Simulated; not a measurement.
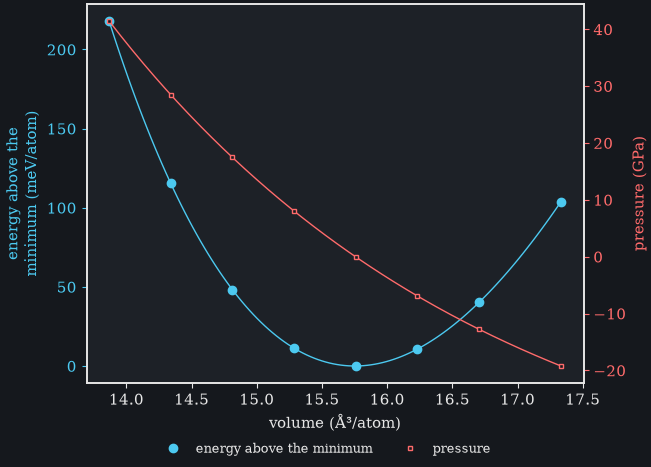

Figure. Energy above the minimum and pressure against volume for NbRu, space group Pm-3m (No. 221).

A third-order Birch–Murnaghan fit gives V0 = 15.75 Å³/atom, B0 = 248 GPa and B′ = 4.2. The energy above the minimum is 218.0 meV/atom at volume 13.867 Å³/atom and 103.9 meV/atom at 17.333 Å³/atom; the lowest computed point is at volume 15.758 Å³/atom (0.0 meV/atom), and no other minimum shows. The pressure falls from 41.46 GPa at volume 13.867 Å³/atom to −19.23 GPa at 17.333 Å³/atom, and changes sign near 15.76 Å³/atom. The solid is metallic at every point.

Computed with an electronic-structure code: third-order Birch-Murnaghan fit to density functional energies at scaled volumes of the given relaxed cell, shape and atoms relaxed at each volume (as far as symmetry leaves them free); energies count from the fitted minimum; plane waves with PAW datasets, Γ-centred k mesh. Level: r2SCAN, no spin polarisation.

- wave cutoff: 500 eV
- k mesh: 14×14×14
- occupations: Gaussian
- smearing width: 0.1 eV

Cell as given: a = 3.159 Å, b = 3.159 Å, c = 3.159 Å, α = 90.00°, β = 90.00°, γ = 90.00°; 2 atoms.

Input of one of the runs behind the figure:
```
crystal:
  lattice:
    - [3.1267750367, 0.0, 0.0]
    - [0.0, 3.1267750367, 0.0]
    - [0.0, 0.0, 3.1267750367]
  atoms:
    - { symbol: Nb, position: [0.0, 0.0, 0.0] }
    - { symbol: Ru, position: [0.5, 0.5, 0.5] }
basis:
  ecutwfc: 500
kpoints:
  mp_grid: { grid: [14, 14, 14] }
hamiltonian:
  xc: r2scan
scf:
  occupations: { method: gaussian, width: 0.1 }
output:
  forces: true
  stress: true
  eigenvalues: true
```

Run as:
```bash
dft run input.yaml --threads 1 --pin off --max-ram 2560MiB --backend cpu --events-out ev --progress --plain --runs-dir out
```

Wall time of the runs with 2 atoms in the input, where recorded: r2SCAN single point (7 runs), 8.5 to 23 s each; r2SCAN cell relaxation, 50 s. They ran on one thread of Arm Neoverse V1 or Intel Xeon at 2.5 GHz (Skylake/Cascade Lake). Each time covers all that its run computed. The hosts were shared, so the times are rough. The program was a development build.
